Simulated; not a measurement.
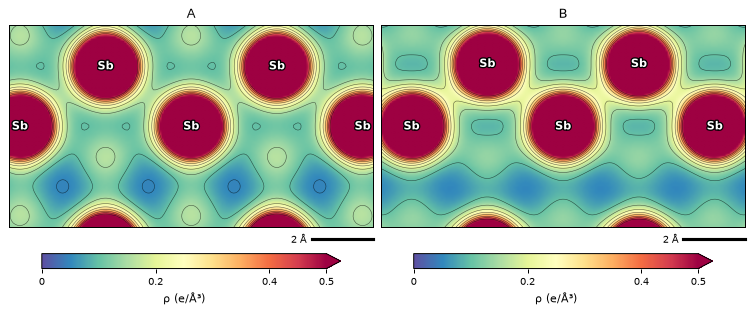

Sb. The valence pseudo-density of two cells that differ in size and shape, on the (110) plane of each (indices in the axes of the calculation cell), at one length scale and on one colour scale: A has 27.2 Å³ an atom and B 26.1.

Space group P6₃/mmc.

Level of theory: DFT r2SCAN, scalar-relativistic, plane waves, PAW.

The density is the valence pseudo-density of a PAW calculation; it isn't the true density close to the nuclei.

**What does the compression do to the bonding and the properties?**

From the larger cell to the smaller, one Sb–Sb contact goes from 3.39 to 3.18 Å, and the density at its midpoint from 0.16 to 0.21 e/Å³, the ELF there from 0.35 to 0.40; the pressure goes from −0.3 to 3.3 GPa.

Time and hardware: of two timed runs behind this (r2SCAN single point; inputs of 2 atoms), the shorter needed 21 s of wall time and the longer 24 s, on one thread of virtual AMD Turin (Zen 5). The hosts were shared with other jobs. The program was a development build.
